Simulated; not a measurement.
## Run report: CH₄Si₇, geometry relaxation (part 2 of 3)

CH₄Si₇ (slab, 24 atoms in the cell); DFT PBE+D3(BJ), scalar-relativistic, plane waves, PAW, no spin polarisation; cutoff 420 eV, 4×8×1 k-mesh, Gaussian smearing of 0.05 eV. The structure derives from an entry of the Crystallography Open Database. The input holds or restrains some coordinates.

Geometry of the input (Å; fractional positions):
```
7.6672  0.0000  0.0000
0.0000  3.8336  0.0000
0.0000  0.0000  28.3426
H  0.5000  0.6827  0.2999
H  0.5000  0.3173  0.2999
H  0.0000  0.3173  0.2999
H  0.0000  0.6827  0.2999
Si 0.5000  0.0000  0.3303
Si 0.0000  0.0000  0.3303
Si 0.7500  0.0000  0.3781
Si 0.2500  0.0000  0.3781
Si 0.7500  0.5000  0.4259
Si 0.2500  0.5000  0.4259
Si -0.0009  0.5000  0.4763
Si 0.5005  0.5000  0.4714
Si 0.0024  0.0000  0.5261
Si 0.4891  0.0000  0.5175
Si 0.2613  0.0000  0.5725
Si 0.7371  0.0000  0.5703
Si 0.3076  0.5000  0.6216
Si 0.5969  0.5000  0.5982
C  0.4523  0.0000  0.6992
C  0.3923  0.3394  0.6992
H  0.3655  -0.2135  0.7080
H  0.5868  -0.0571  0.7080
H  0.2577  0.3965  0.7080
H  0.4791  0.5529  0.7080
```

Log, continued
```
relax step  15: F+E_penalty+E_count = -9530.69057976 eV  Δ(F+E_penalty+E_count) = -2.507e-2 eV  max|allowed force component| = 4.751e-1 eV/Å  Δτ_max = 0.1998 Å  (7 SCF iters, dr2 threshold 1.37e-5 eV, accepted)
SCF 16 converged in 6 iterations: F = -9530.773711 eV  dr2 = 2.69e-5
relax step  16: F+E_penalty+E_count = -9530.77371098 eV  Δ(F+E_penalty+E_count) = -8.313e-2 eV  max|allowed force component| = 7.259e-1 eV/Å  Δτ_max = 0.1913 Å  (6 SCF iters, dr2 threshold 1.00e-4 eV, accepted)
SCF 17 converged in 7 iterations: F = -9530.963118 eV  dr2 = 5.54e-6
relax step  17: F+E_penalty+E_count = -9530.96311832 eV  Δ(F+E_penalty+E_count) = -1.894e-1 eV  max|allowed force component| = 9.996e-1 eV/Å  Δτ_max = 0.1946 Å  (7 SCF iters, dr2 threshold 1.00e-4 eV, accepted)
SCF 18 converged in 6 iterations: F = -9531.187614 eV  dr2 = 2.81e-5
relax step  18: F+E_penalty+E_count = -9531.18761373 eV  Δ(F+E_penalty+E_count) = -2.245e-1 eV  max|allowed force component| = 9.584e-1 eV/Å  Δτ_max = 0.1987 Å  (6 SCF iters, dr2 threshold 1.00e-4 eV, accepted)
SCF 19 converged in 6 iterations: F = -9531.350458 eV  dr2 = 2.00e-5
relax step  19: F+E_penalty+E_count = -9531.35045816 eV  Δ(F+E_penalty+E_count) = -1.628e-1 eV  max|allowed force component| = 4.493e-1 eV/Å  Δτ_max = 0.1950 Å  (6 SCF iters, dr2 threshold 1.00e-4 eV, accepted)
SCF 20 converged in 6 iterations: F = -9531.415231 eV  dr2 = 2.57e-5
relax step  20: F+E_penalty+E_count = -9531.41523090 eV  Δ(F+E_penalty+E_count) = -6.477e-2 eV  max|allowed force component| = 2.679e-1 eV/Å  Δτ_max = 0.2000 Å  (6 SCF iters, dr2 threshold 4.44e-5 eV, accepted)
SCF 21 converged in 7 iterations: F = -9531.417653 eV  dr2 = 7.23e-6
relax step  21: F+E_penalty+E_count = -9531.41765331 eV  Δ(F+E_penalty+E_count) = -2.422e-3 eV  max|allowed force component| = 3.798e-1 eV/Å  Δτ_max = 0.1949 Å  (7 SCF iters, dr2 threshold 1.58e-5 eV, accepted)
SCF 22 converged in 6 iterations: F = -9531.439246 eV  dr2 = 5.35e-6
relax step  22: F+E_penalty+E_count = -9531.43924621 eV  Δ(F+E_penalty+E_count) = -2.159e-2 eV  max|allowed force component| = 1.434e-1 eV/Å  Δτ_max = 0.0698 Å  (6 SCF iters, dr2 threshold 5.13e-5 eV, accepted)
SCF 23 converged in 6 iterations: F = -9531.442676 eV  dr2 = 8.40e-7
relax step  23: F+E_penalty+E_count = -9531.44267551 eV  Δ(F+E_penalty+E_count) = -3.429e-3 eV  max|allowed force component| = 1.728e-2 eV/Å  Δτ_max = 0.0416 Å  (6 SCF iters, dr2 threshold 2.93e-6 eV, accepted)
iter 1 solved again at ethr=1.19e-9 eV; its pass at ethr=3.10e-3 eV (dr2=8.59e-7 eV) is discarded
SCF iter   1: F=—  HF=-9531.442696 eV  |F-HF|=—  |Δ(HF+E_count)|=         —  Δρ=6.21e-6  dr2=8.64e-7  ethr=1.19e-9  p=0.091 e·Å  D=1.97e-2 V/Å  ΔV_dip=-0.56 eV  dr2_dipole=1.36e-7  V_vac-E_F(+/−)=3.69/4.25 eV  ⟨swp⟩=1.0  Hψ=2628  notcnv=0
efield: sawtooth ramp at fractional position 0.9540 (handed on by an earlier solve), width 0.1000; the density the first Hamiltonian is built on has a dipole p = 0.091 e·Å; the dipole correction subtracts the counter field D = 1.97e-2 V/Å, which shifts the + side's vacuum level by -0.56 eV against the − side's; the planar-averaged density in the ramp window peaks in size at 6.6e-7 e/Å³
preconditioner: auto → LDOS  [insulator: Δε(μ)=0.108 eV  Ē_g=9.006 eV  σ=0.050 eV  W_gap=0.87  n_scr=74 (ndim 8)  ℏωp=10.9 eV  f_vac=0.536  D(μ)=0.90/eV (n_scr^D=2)  ε∞_Penn≈2.5  β→1.0]
SCF iter   2: F=—  HF=-9531.442677 eV  |F-HF|=—  |Δ(HF+E_count)|=   1.94e-5  Δρ=8.09e-6  dr2=5.06e-6  ethr=1.19e-9  p=0.091 e·Å  D=1.98e-2 V/Å  ΔV_dip=-0.56 eV  dr2_dipole=8.02e-7  V_vac-E_F(+/−)=3.69/4.25 eV  ⟨swp⟩=3.4  Hψ=1787  notcnv=0
SCF iter   3: F=—  HF=-9531.442676 eV  |F-HF|=—  |Δ(HF+E_count)|=   8.78e-7  Δρ=2.20e-6  dr2=3.78e-7  ethr=1.19e-9  p=0.091 e·Å  D=1.97e-2 V/Å  ΔV_dip=-0.56 eV  dr2_dipole=8.31e-8  V_vac-E_F(+/−)=3.69/4.25 eV  ⟨swp⟩=2.1  Hψ=1310  notcnv=0
SCF iter   4: F=-9531.442676 eV  HF=-9531.442676 eV  |F-HF|=5.15e-8  |Δ(HF+E_count)|=   3.21e-8  Δρ=1.24e-6  dr2=7.39e-8  ethr=1.39e-10  p=0.091 e·Å  D=1.97e-2 V/Å  ΔV_dip=-0.56 eV  dr2_dipole=1.38e-9  V_vac-E_F(+/−)=3.69/4.25 eV  ⟨swp⟩=12.9  Hψ=7843  notcnv=0
SCF 24 converged in 4 iterations: F = -9531.442676 eV  dr2 = 7.39e-8
relax step  24: F+E_penalty+E_count = -9531.44267607 eV  Δ(F+E_penalty+E_count) = -5.641e-7 eV  max|allowed force component| = 1.726e-2 eV/Å  Δτ_max = 0.0000 Å  (4 SCF iters, accepted)
```

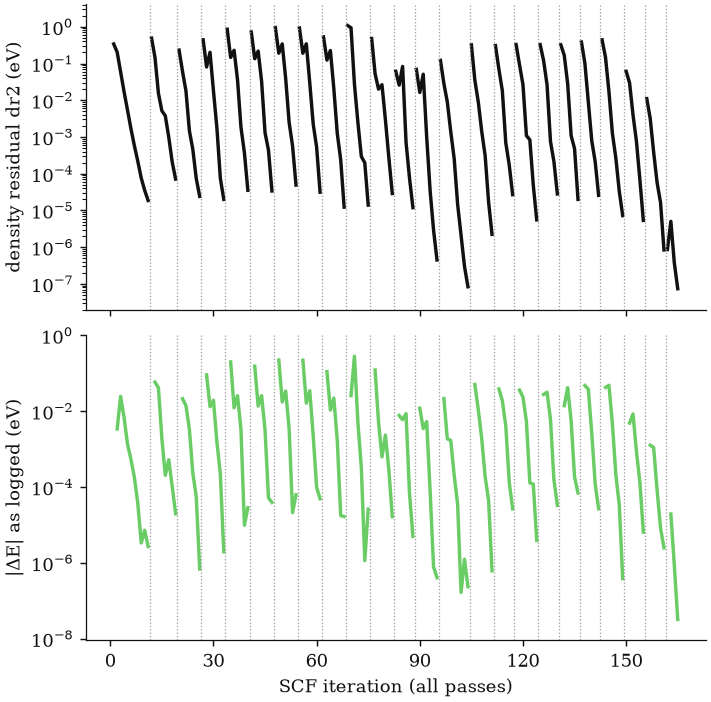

Fig. 1: Convergence of the self-consistent field: density residual dr2 and size of the energy change against the SCF iteration. The dotted lines part the SCF passes of the relaxation: geometry steps, rejected trials and re-solves on a re-selected basis. The 24 passes take 4 to 11 iterations each, 165 in all.

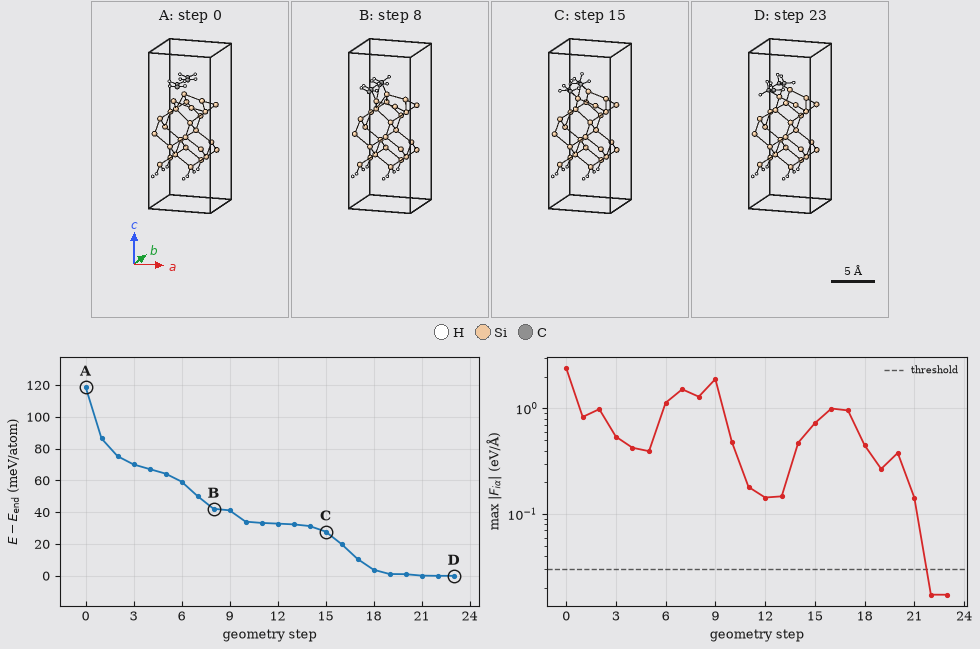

Fig. 2: Frames of the restrained relaxation (ball-and-stick view of the 1 × 2 repeat of the cell, with the vacuum cut short (origin shifted), seen slightly off an axis) above the curves, on which the letters mark them (the first geometry is step 0 here and step 1 in the log).

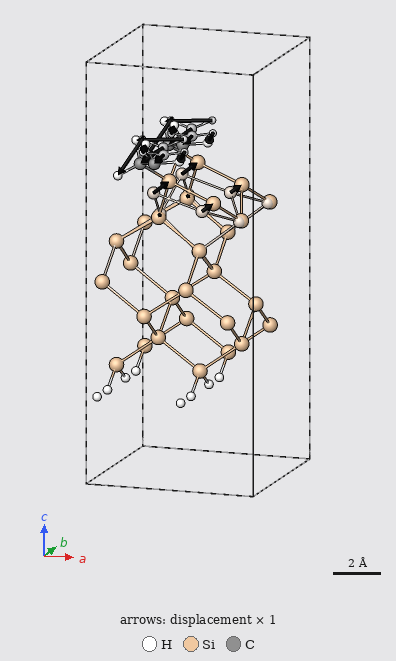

Fig. 3: Start (faint) and end (solid) with the displacements as black arrows, at true length (ball-and-stick view of the 1 × 2 repeat of the cell, with the vacuum cut short (origin shifted), seen slightly off an axis). H24 moves most: 2.10 Å. By element the largest moves are H 2.10 Å, C 1.31 Å, Si 0.94 Å. The lattice vectors keep their values. Distances before and after: Si17–C19 3.122 → 1.922 Å, Si15–Si17 2.394 → 3.445 Å, Si17–C20 2.375 → 1.906 Å, C19–C20 1.380 → 1.538 Å. New near contacts form: Si17–C19 (3.12 → 1.92 Å). Near contacts open: Si15–Si17 (2.39 → 3.45 Å). Among the angles that change: Si13–Si15–Si17 116.4° → 139.5°, Si16–Si18–Si17 122.5° → 102.4°, Si14–Si16–Si18 81.3° → 97.5°. After 23 geometry steps the energy has fallen by 119 meV per atom. The largest force component left free by the constraints goes from 2.4 to 0.017 eV/Å. (Atoms are counted from 1 in the order of the input.)

```
WARN: The output density's exchange-correlation potential varies sharply where the density is thin. Do not read a vacuum level from v_tot or v_xc, or from such a field of the output density. On a cell that repeats whose density bears no net charge and no dipole along the vacuum's axis use v_es (v_loc + v_h of the components); under efield.dipole_correction with no amplitude use v_es + v_field, which holds any external_charges[].barrier, or the levels of the report's work_function block, which leave it out; under a non-zero efield.amplitude the vacuum is tilted and has no level; on a cell that repeats and bears such a dipole with no correction it is tilted too, and efield.dipole_correction with no amplitude gives each side of its ramp a level where efield: is served; in a cell that repeats whose density bears a net charge (total_charge, or a fill off its count) it is curved and has none; of a slab under crystal.periodic whose density bears no net charge use v_es, which has a level on each side, short of where the two are joined; of another it falls or rises all the way out and has none; of a slab beside external_charges read slab_vacuum_level instead, which it has where they leave it neutral. The grid or the basis barely resolves most such structure, and the values can differ between equally converged runs; as a rule a tighter scf.convergence.dr2_threshold does not remove it. Where the density itself ripples (under the LDA too) a higher basis.ecutwfc lessens it. The files hold the spikes' plane waves up to the density's cutoff. Files: v_tot_of_output_density and the like, and their columns of v_z.tsv (output.write_potential); v_xc_of_output_density and the like, and their columns of v_comp_z.tsv (output.write_potential_components). Measured: with its Gaussian average of σ = 0.25 Å subtracted twice, the exchange-correlation potential is over 0.1 eV at 290 of the grid points where the equally averaged density (valence and model cores) is under 1e-3 e/Å³, and 0.508 eV at the most among them, at an averaged density of 8.5e-4 e/Å³. The input density's (outcome.potential() and, of a run that writes arrays, v_tot and v_xc) is over 0.1 eV, so measured, at 287 points of its own thin density, 0.508 eV at the most. See output.write_potential in the manual, Limitations
SCF converged after 4 iterations
Free energy (F): -9531.442676 eV
Harris-Foulkes:  -9531.442676 eV  (|F-HF|=5.15e-8)
Internal energy: -9531.441551 eV  (E = F + TS)
E sigma→0 (E₀):  -9531.442113 eV
Entropy (-TS):   -0.001125 eV (-0.047 meV/atom)
Fermi energy:    -0.070405 eV
Dipole field:    D = 0.019683 V/Å  (p = 0.090617 e·Å, saw-weighted, corrected)
Work function:   Φ+ = 3.6876 eV   Φ− = 4.2455 eV
Levels:          The Fermi level and band energies are counted from a zero that moves with the ramp; work functions are not
--- Per-component energies (eV) ---
  E_band       = -413.378729
  E_kinetic    = 857.606383
  E_local      = -25290.249193  (includes V_loc(G=0)·N_el)
  E_nonlocal   = 431.514715
  E_hartree    = 12253.129491
  E_xc         = -940.125802
  E_vxc        = -865.146988  (∫ρ·V_xc dr)
  E_paw        = -7381.938900  (= ΣΔE_a)
  E_vpaw       = -53.524577  (= ΣTr[D̂ρ^β])
  E_aug_tail   = -0.010381  (compensation charges beyond the density's cutoff)
  E_efield     = 0.000892  (sawtooth field / dipole correction)
  E_vefield    = 0.184137  (∫n·V_field dr)
  E_ewald      = 10542.853253
  E_disp       = -4.222008  (pairwise vdW)
  E_smearing   = -0.001125  (= −TS)
  E_closure    = 0.000000  (closes the sum)
  Σ components = -9531.442676   (vs F -9531.442676, Δ=0.00e0)
--- Forces (eV/Å), atoms counted from 1 ---
  atom   1  H     -0.01424248     0.46056454    -0.08321205
  atom   2  H     -0.00303097    -0.46209257    -0.08503464
  atom   3  H      0.00304394    -0.46840724    -0.09144993
  atom   4  H      0.01677057     0.47038848    -0.09572266
  atom   5  Si     0.03091197     0.00518073     0.26680210
  atom   6  Si    -0.03094273    -0.00857574     0.22613379
  atom   7  Si     0.10404484     0.00234140    -0.08126536
  atom   8  Si    -0.10481539    -0.00794145    -0.08217870
  atom   9  Si     0.21998760    -0.07388592    -0.10733530
  atom  10  Si    -0.21544404     0.08467062     0.12199153
  atom  11  Si    -0.00075864     0.00072272     0.00471289
  atom  12  Si    -0.00406202     0.00159305     0.00118480
  atom  13  Si     0.00532119    -0.00590503     0.00237077
  atom  14  Si    -0.00170114    -0.01325480     0.00960121
  atom  15  Si    -0.00768818     0.01179398    -0.00485332
  atom  16  Si     0.00026680     0.01340422     0.00485230
  atom  17  Si     0.00695647    -0.00270692    -0.01381293
  atom  18  Si     0.00273507    -0.01232054    -0.00999702
  atom  19  C      0.01296103    -0.01485838    -0.00265840
  atom  20  C     -0.00725781     0.01725656     0.00459506
  atom  21  H     -0.00169163     0.00149439     0.00936219
  atom  22  H      0.00341464    -0.00478519     0.00449679
  atom  23  H     -0.00696985     0.00664400     0.00595907
  atom  24  H     -0.00775526    -0.00128937    -0.00457381
  max |Σ_I F_I| component: 5.40e-5 eV/Å
--- Band table (eV; the first three rows and the last of 18) ---
  k-point 0: bands = ["-15.3574", "-12.0092", "-11.2919", "-10.8971", "-10.2676", "-10.0664", "-10.0348", "-9.5307", "-9.1403", "-8.8442", "-7.4118", "-6.8622", "-6.5853", "-6.3474", "-6.1460", "-5.6392", "-5.2778", "-4.8617", "-4.6062", "-3.5853", "-3.3077", "-3.0213", "-2.9883", "-2.8457", "-2.6519", "-2.5090", "-2.2288", "-2.1082", "-2.0127", "-1.7596", "-1.5222", "-1.5052", "-1.3508", "-0.9218", "-0.8794", "0.0302", "0.6024", "0.7199", "1.1970", "1.3307", "1.6662", "1.8617", "2.0021", "2.2105", "2.5103", "2.7722", "2.7996", "2.9030", "3.0249", "3.1333", "3.5048", "3.5832", "3.6745", "3.8650", "3.9022", "3.9675", "4.0650", "4.1802", "4.3739", "4.6644"]
  k-point 1: bands = ["-15.2737", "-11.8770", "-11.1812", "-10.9693", "-10.1532", "-9.9338", "-9.9000", "-9.4006", "-9.0669", "-8.7383", "-7.4062", "-7.0216", "-6.7425", "-6.5380", "-6.0784", "-5.3561", "-5.2314", "-4.9986", "-4.6765", "-3.7263", "-3.5994", "-3.4650", "-3.2496", "-2.9655", "-2.7829", "-2.6461", "-2.5704", "-2.4424", "-2.3120", "-2.2217", "-2.1113", "-1.9167", "-1.6852", "-1.1653", "-0.9034", "0.0573", "0.5517", "0.9356", "1.4847", "1.9269", "2.1116", "2.1823", "2.3362", "2.5104", "2.7010", "2.7599", "2.8770", "3.0997", "3.2884", "3.3744", "3.4425", "3.5688", "3.7347", "3.8680", "3.9564", "4.1176", "4.2054", "4.3802", "4.4440", "4.7239"]
  k-point 2: bands = ["-15.0454", "-11.5002", "-11.2798", "-10.7966", "-9.8454", "-9.5479", "-9.4983", "-9.0255", "-8.9072", "-8.4698", "-7.5593", "-7.2115", "-6.7656", "-6.6274", "-6.3179", "-5.9045", "-5.4310", "-5.1448", "-5.0121", "-4.7644", "-4.0942", "-3.7501", "-3.6316", "-3.6149", "-3.4573", "-3.1950", "-3.0794", "-2.7377", "-2.6339", "-2.4687", "-2.3837", "-2.1130", "-1.7519", "-1.4950", "-0.9405", "-0.3430", "-0.0164", "1.2576", "1.5630", "1.7025", "1.8983", "2.0351", "2.3799", "2.4637", "2.7334", "2.8116", "3.0926", "3.2168", "3.5439", "3.7209", "3.9875", "4.1255", "4.2619", "4.3333", "4.4216", "4.6163", "4.7889", "4.8644", "5.0021", "5.1379"]
```

Cost: a run of the PBE+D3(BJ) relaxation behind this (24 atoms in its input) took 13 min of wall time on 4 threads of Arm Neoverse V1, with a peak memory of 1.9 GiB. Launch command: `dft run input.yaml --threads 4 --pin off --max-ram 10240MiB --backend cpu --events-out ev --progress --plain --runs-dir out`. The host was shared with other jobs. The program was a development build.
